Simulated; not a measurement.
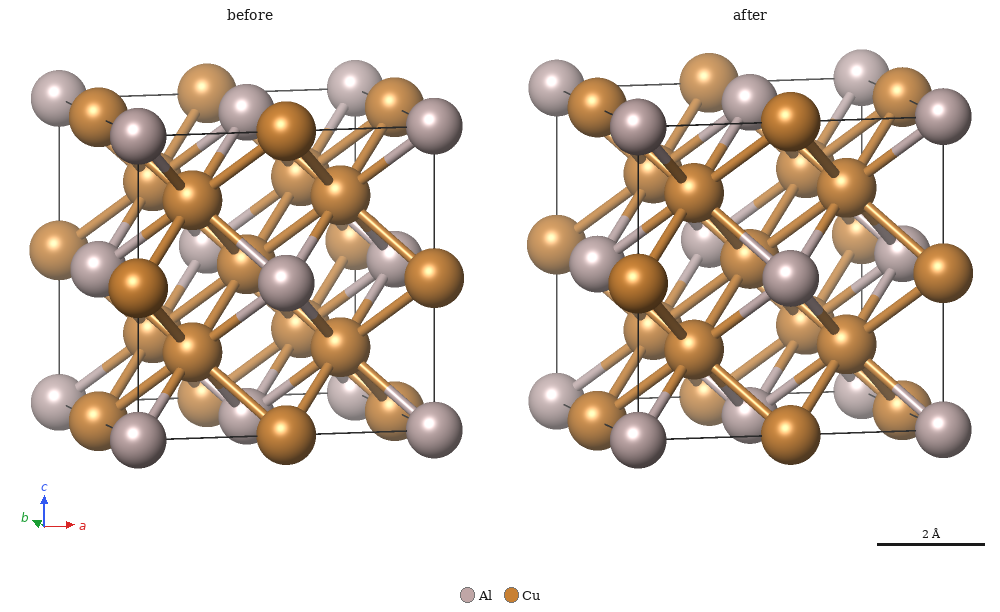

Left: crystalline AlCu3 (set up in Fm-3m) in its unrelaxed database cell. Right: the same structure after one change, at the same scale. A ball-and-stick model of the conventional cell (4 times the calculation's cell), seen slightly off an axis. Lengths and directions refer to the drawn axes.

Level of theory: DFT PBE, scalar-relativistic, plane waves, PAW. (plane-wave cutoff 420 eV; k-point mesh 12 × 12 × 12; occupations gaussian; smearing width 0.1 eV; no spin polarisation)

**Which change leads from the left to the right?**

All lengths are scaled by +3.0 % (volume +9.4 %), the atoms keeping their fractional coordinates. No relaxation follows.

**And its effect?**

The energy rises by 3.3 meV per atom. The pressure goes from 5.9 to −5.8 GPa. All forces vanish by symmetry. It is metallic before and after. Some distances before and after: Cu–Cu 2.501 → 2.577 Å, Al–Cu 2.501 → 2.577 Å. The space group stays Fm-3m (No. 225).

Run times: of two timed runs behind this (PBE single point; inputs of 4 atoms), the shorter needed 5 s of wall time and the longer 8 s, on one thread of Intel Xeon Platinum 8259CL (Skylake/Cascade Lake), where recorded. Some hosts were shared, and the program was a development build.
